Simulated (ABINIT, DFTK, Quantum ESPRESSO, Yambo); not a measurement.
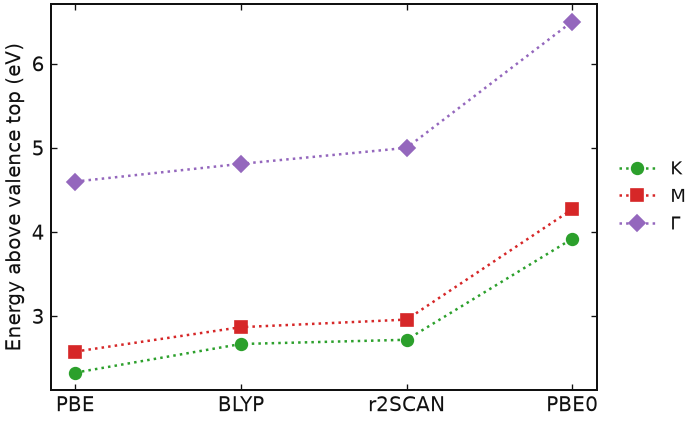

Lowest conduction level at each named k point, counted from the valence-band top at Γ, by several methods on one cell of wurtzite SiC, space group P6_3mc, 4 atoms in the cell; a = 3.076 Å, c = 5.048 Å (hexagonal axes). All runs are without spin-orbit coupling and carry no moments.

| method | program | K (eV) | M (eV) | Γ (eV) |
| --- | --- | --- | --- | --- |
| PBE | ABINIT | 2.33 | 2.58 | 4.60 |
| BLYP | DFTK | 2.67 | 2.87 | 4.81 |
| r2SCAN | Quantum ESPRESSO | 2.72 | 2.96 | 5.00 |
| PBE0 | Quantum ESPRESSO | 3.92 | 4.27 | 6.50 |

### Estimate the G0W0@PBE values. It was run as: PBE, SG15 PBE 1.2, 6×6×4 k mesh, 952 eV cutoff, fixed occupations (Yambo 5.3.0), G0W0 with frequency dependence of W plasmon pole, bands in the response 58, bands in the self-energy 58, cutoff of the response matrix 8 Ry and cutoff of exchange and Vxc 70 Ry.

It starts from PBE, whose row gives 2.33 eV at K in another program. G0W0@PBE gives 2.84 eV at K, 3.21 eV at M and 5.46 eV at Γ, which is +0.51 eV from PBE at K.

### How do the methods rank at K?

From low to high: PBE 2.33, BLYP 2.67, r2SCAN 2.72, G0W0@PBE 2.84, PBE0 3.92 eV. Too close to rank are BLYP against r2SCAN (different programs, potentials and cutoffs) and r2SCAN against G0W0@PBE (different programs, meshes and cutoffs).

### Do the methods agree on which of these conduction levels is lowest?

Yes: all put it at K.

Settings. PBE: JTH PAW PBE v2.0, 6×6×3 k mesh, 544 eV cutoff, Fermi-Dirac smearing of 0.05 eV (ABINIT). BLYP: dojo.nc.sr.pbe.v0_4_1.standard.upf (PBE), 6×6×3 k mesh, 1116 eV cutoff, Fermi-Dirac smearing of 0.05 eV (DFTK). r2SCAN: SG15 PBE 1.2, 6×6×3 k mesh, 1197 eV cutoff, Fermi-Dirac smearing of 0.05 eV (Quantum ESPRESSO 7.5). PBE0: SG15 PBE 1.2, 6×6×4 k mesh, 1197 eV cutoff, fixed occupations (Quantum ESPRESSO 7.5).

These are five of the 41 methods that were run on this cell. Runs that lie over 0.07 eV from the median of the programs for their method weren't drawn. The runs come from different programs and meshes, which adds differences of its own. LDA, GGA and most meta-GGA functionals understate gaps. BLYP, r2SCAN and PBE0: the potentials were made for another functional. G0W0@PBE: the screening block or the number of bands is too small for a converged GW gap. G0W0@PBE: the k mesh is thin for GW. PBE0: the k mesh is thin for exact exchange. The GW values are at finite bands, cutoffs and mesh, short of the basis limit.

Wall-clock times with 4 atoms in the input: r2SCAN single point in Quantum ESPRESSO, 21 s on 4 MPI ranks; PBE0 single point in Quantum ESPRESSO, 18 min on 4 MPI ranks. The hosts were shared with other jobs, which can slow a run.
